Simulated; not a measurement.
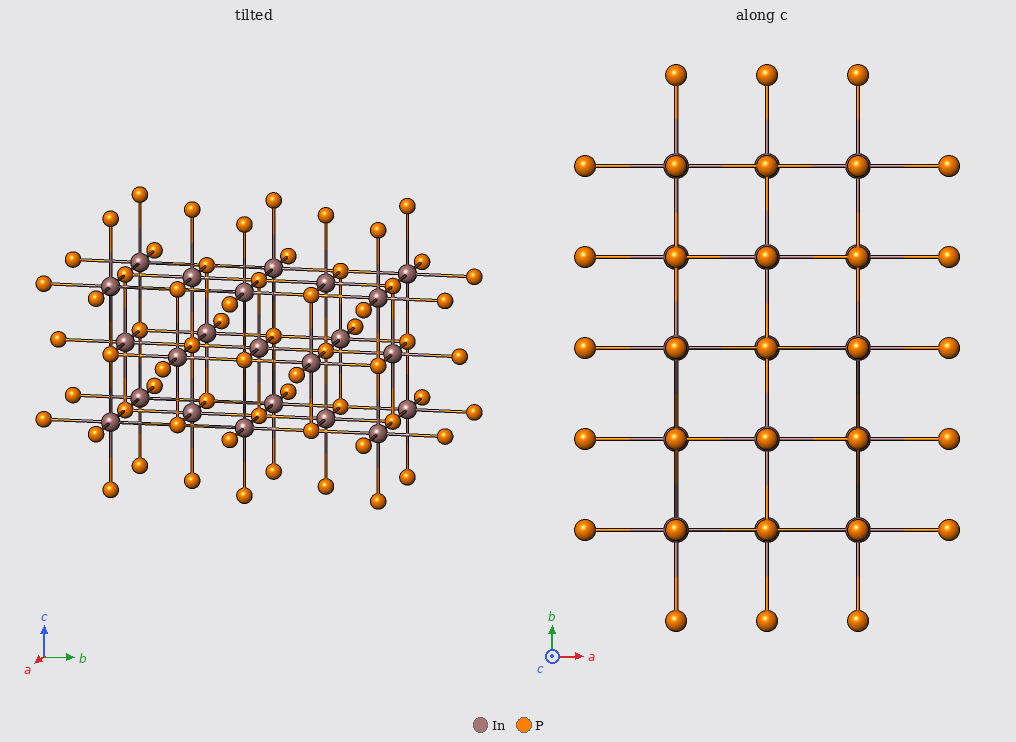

We look at a ball-and-stick model of the crystal slightly off an axis and along the c axis. The drawing covers 1×2×1 cells, and the solid lines enclose one drawn cell (a repeat of the simulation cell). Some atoms of the next cells are drawn as well.

- The formula is InP.
- Strictly the space group is C2/m (No. 12, within 0.01 Å). It is a distorted form of a face-centred cubic structure, space group Fm-3m (No. 225) within 0.25 Å: rock salt (NaCl type).
- One cell contains 4 In, 4 P, 8 atoms in all.
- Each In atom has six P in an octahedral arrangement around it. About every P there are six In in an octahedral arrangement.
- The bonds build a three-dimensional framework.

The model was built from a structure as deposited in the Crystallography Open Database. The cell was then strained or its atoms displaced on purpose. The program was used for an electronic-structure calculation on it.

Cost: the r2SCAN single point behind this (2 atoms in its input) took 6.1 s on 2 threads of AMD EPYC 9R14 (Zen 4), with a peak memory of 0.63 GiB. The host was shared with other jobs. The program was a development build.
